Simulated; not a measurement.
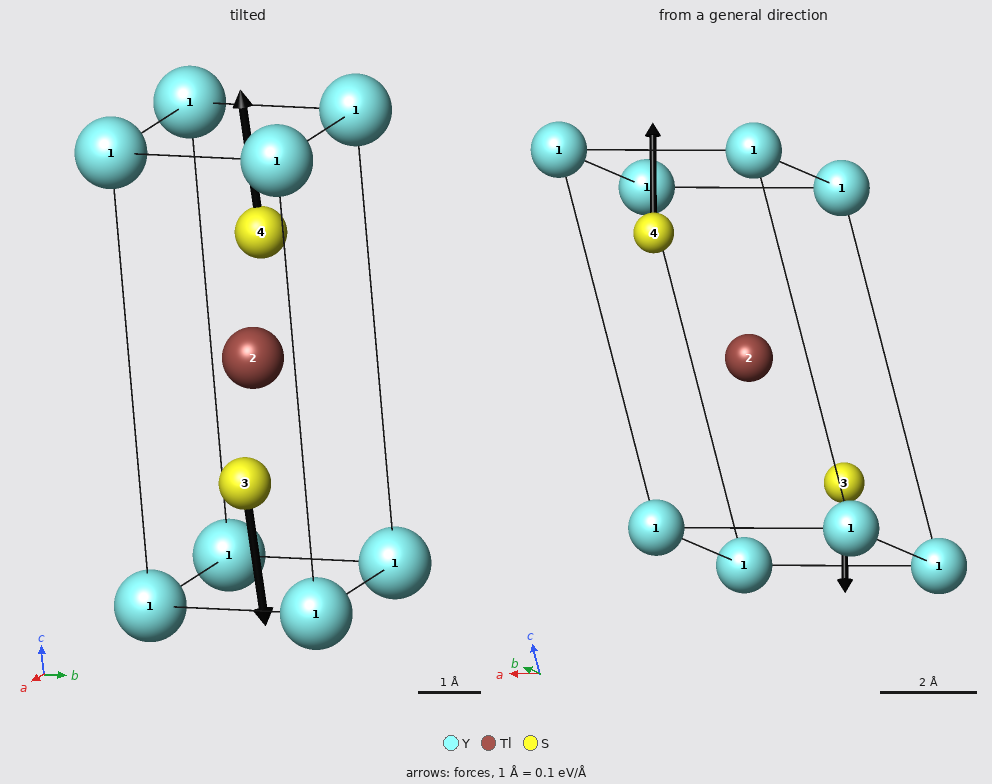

We look at a spheres-only model of the crystal slightly off an axis and from a general direction. The parallelepiped is the cell (the run's own, in a reduced setting). The arrows are the computed forces on the atoms.

System: YTlS₂. Level of theory and settings: DFT LDA, scalar-relativistic, plane waves, PAW, an energy cutoff of 420 eV, k-points about 0.20 Å⁻¹ apart, Gaussian smearing of 0.02 eV, no spin polarisation.

**Is this an equilibrium geometry?**

No. The atoms still feel forces of up to about 0.2 eV/Å, above a usual threshold of 0.01 to 0.03 eV/Å.

**Which atom is pushed hardest?**

S3 and S4, about 0.2 eV/Å.

It goes back to a structure listed in the Materials Project. The cell was then strained or its atoms displaced on purpose. An electronic-structure calculation with the program was run on it.

Run time: the LDA single point behind this (4 atoms in its input) took 25 s (wall time) on one thread (processor not recorded). The program was a development build.
